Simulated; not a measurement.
The structure in question:

```
Sn O
1.0
     3.31865    0.00000    0.00000
     0.00000    5.78364    0.00000
     0.00000    0.00000    4.06795
Sn O
2 2
Direct
  0.00000 0.22785 0.51677
  0.50000 0.77215 0.01677
  0.00000 0.89285 0.73323
  0.50000 0.10715 0.23323
```

**Describe what this structure looks like.**

The formula is SnO. Its lattice is primitive orthorhombic, its space group Pmn2_1 (No. 31). Content of the cell: 2 Sn, 2 O (Z = 2). The coordination shell of Sn holds three O in a trigonal pyramidal arrangement at 2.13 to 2.14 Å. O is coordinated by three Sn at 2.13 to 2.14 Å. The contacts within bonding distance build SnO layers parallel to (010).

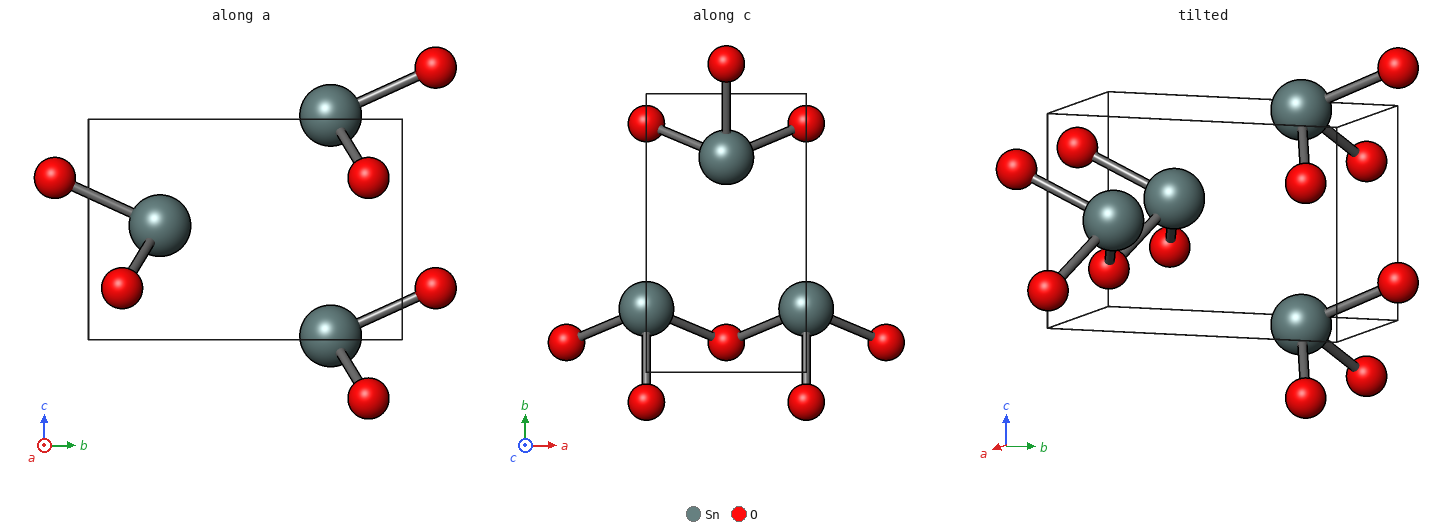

View along the a axis, along the c axis and slightly off an axis, drawn as a ball-and-stick model. The frame is the conventional unit cell; atoms at its boundary are shown with their periodic copies. A few atoms beyond the faces are included. Colours: tin teal, oxygen red.

Its origin is a structure listed in the Materials Project. It was relaxed at fixed volume with DFT PBEsol, scalar-relativistic, plane waves, PAW.

Timing: the PBEsol fixed-volume relaxation behind this (4 atoms in its input) took 2 min of wall time on one thread of Arm Neoverse V2, with a peak memory of 0.42 GiB. Command: `dft run input.yaml --threads 1 --pin off --max-ram 2560MiB --backend cpu --events-out ev --progress --plain --runs-dir out`. The host was shared, and the program was a development build.
